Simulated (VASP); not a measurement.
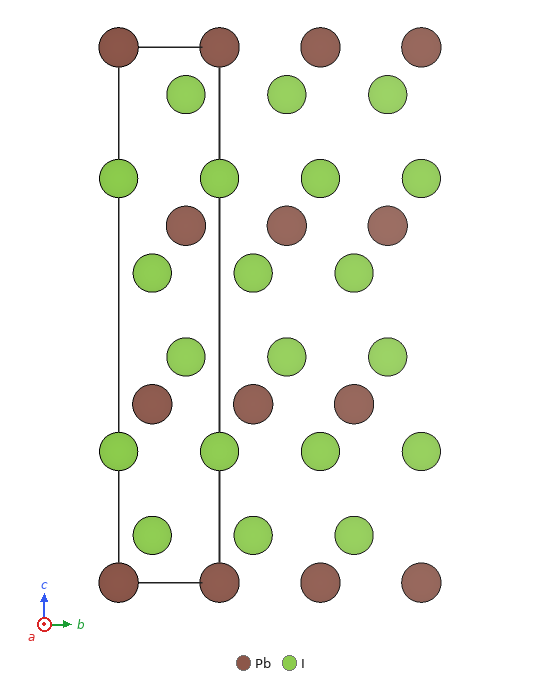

The picture looks along a close-packed row of the hexagonal mesh; c points upwards. Every atom sits on one of the three columns of the mesh; call them A, B, C in the order in which they first turn up. The sequence starts with the first layer at or above the cell's origin.

The compound is PbI₂, taken as an entry of the Crystallography Open Database, as set up for an electronic-structure calculation.

> Read off the stacking sequence over one period.

Pb(A) – I(B) – I(A) – Pb(B) – I(C) – I(B) – Pb(C) – I(A) – I(C) (nine layers in 20.94 Å).

> How are the I layers alone stacked?

I layers alone: BACBAC, the cubic close-packed type.

> Which positions between or in the I layers do the other atoms fill?

Pb: three octahedral sites in each hexagonal cell. Three of the six gaps between I layers are empty, 3.28 Å wide.

> What short polytype symbol fits?

Polytype symbol 3R, the symbol of a layered MX2 polytype (number of slabs in the repeat and lattice).

The PBE single point behind this (3 atoms in its input) needed 3.4 min of wall time on one MPI rank of Intel Xeon Platinum 8488C (Sapphire Rapids). The command was `mpirun -np 1 vasp_std > vasp.out`. The host was shared with other jobs, which can slow a run.
